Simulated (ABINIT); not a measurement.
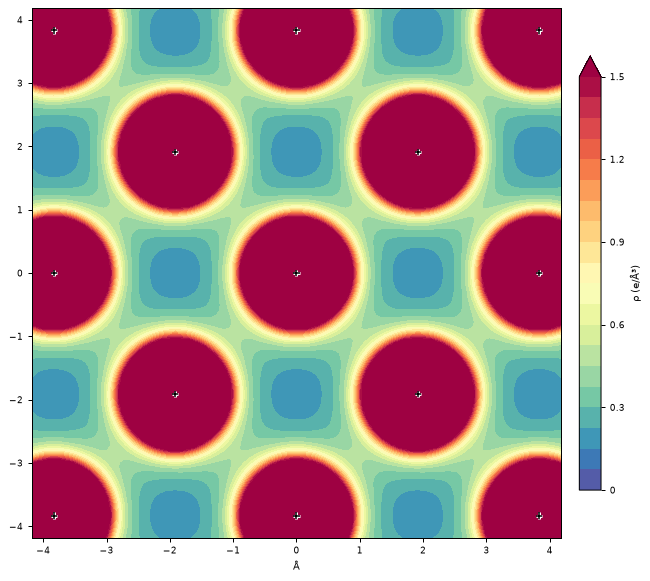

The valence pseudo-density on a plane through atoms (crosses mark nuclei in the plane).

Computed with ABINIT, Kohn-Sham DFT of a periodic cell, PBEsol, JTH PAW PBE v2.0.

Candidates:
A. HfO2, a = 5.56 Å, b = 3.33 Å, c = 6.50 Å, α = 90.00°, β = 90.00°, γ = 90.00°. Space group Pnma; a cell that goes back to a database of computed crystals (as listed there, or changed since), not necessarily the ambient phase; computed pressure about −9 GPa in this cell.
B. Ir, a = 3.83 Å, b = 3.83 Å, c = 3.83 Å, α = 90.00°, β = 90.00°, γ = 90.00°. Space group Fm-3m.
C. AlAs, a = 4.00 Å, b = 4.00 Å, c = 6.58 Å, α = 90.00°, β = 90.00°, γ = 120.00°. Space group P6₃mc; a cell that goes back to a database of computed crystals (as listed there, or changed since), not necessarily the ambient phase.

Which candidate gave the map?

Answer. Candidate B: Ir on the (001) plane of the conventional cell, which holds Ir. Ir–Ir (2.71 Å): ρ at the midpoint is about 0.46 e/Å³.

Wall time of the runs: PBEsol single point, 28 s; PBEsol band structure (2 runs, 4 to 12 atoms), 2.3 to 13 min each. They ran on one thread of various AMD EPYC and Arm Neoverse processors. Launch command: `abinit run.abi > log 2>&1`. Each time covers all that its run computed. The hosts were shared with other jobs.
